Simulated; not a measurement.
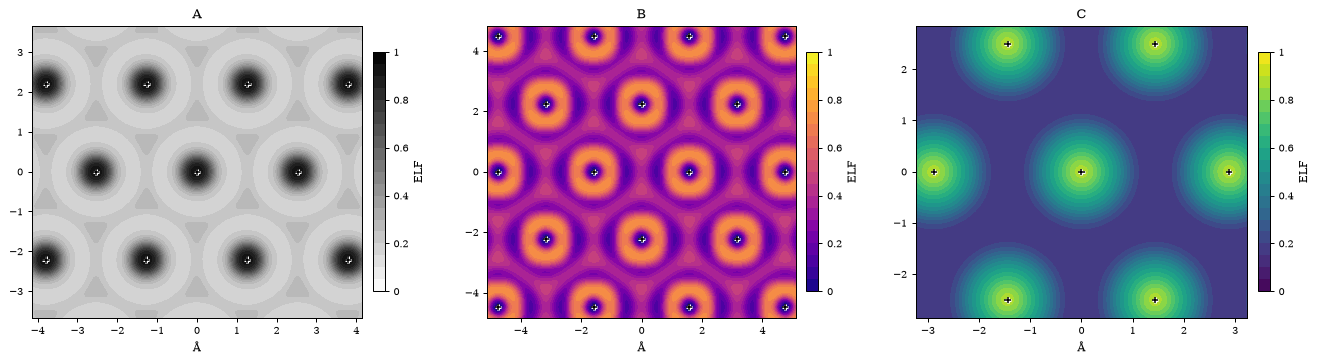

The electron localisation function of 3 systems, each on a plane through atoms (crosses mark nuclei in the plane).

All numbers below come from Kohn-Sham DFT of a periodic cell, PBE, built-in PAW.

System 1: Cu, the (001) plane of the conventional cell. Space group P-1; changed on purpose from its base cell (cell strained at random at fixed volume).

```
CELL_PARAMETERS angstrom
-1.79533 -1.78360 -0.00357
-0.00858 1.79575 1.80169
-0.02762 1.80765 -1.81359
ATOMIC_POSITIONS crystal
Cu 0.50000 0.00000 0.00000
```

System 2: W, the (101̄) plane of the conventional cell. Space group Im-3m; computed pressure about 6 GPa in this cell.

```yaml
crystal:
  lattice:
    - [3.16469, 0.00000, 0.00000]
    - [0.00000, 3.16469, 0.00000]
    - [0.00000, 0.00000, 3.16469]
  atoms:
    - { symbol: W, position: [0.00000, 0.00000, 0.00000] }
    - { symbol: W, position: [0.50000, 0.50000, 0.50000] }
```

System 3: Ag, the (001) plane of the conventional cell. Space group R-3m; a cell that goes back to a database of computed crystals (as listed there, or changed since), not necessarily the ambient phase; computed pressure about 6 GPa in this cell.

Which map belongs to which system?

Answer. Panel A is system 1, Cu: the plane holds Cu. Cu–Cu (2.53 Å): the ELF is about 0.20 at the midpoint (no shared electron pair shows on this line). Panel B is system 2, W: the plane holds W. W–W (2.74 Å): the ELF is about 0.40 at the midpoint. Panel C is system 3, Ag: the plane holds Ag. Ag–Ag (2.89 Å): the ELF is about 0.15 at the midpoint: no shared electron pair shows on this line.

Run times: 3 timed runs behind this (PBE single point) took 1.1 to 11 s of wall time each, on 1 to 2 threads of Arm Neoverse V1 or Intel Xeon at 2.3 GHz. Launch command of the longest: `dft run input.yaml --threads 1 --pin off --max-ram 3584MiB --backend cpu --events-out ev --progress --plain --runs-dir out`. The hosts were shared with other jobs. The program was a development build.
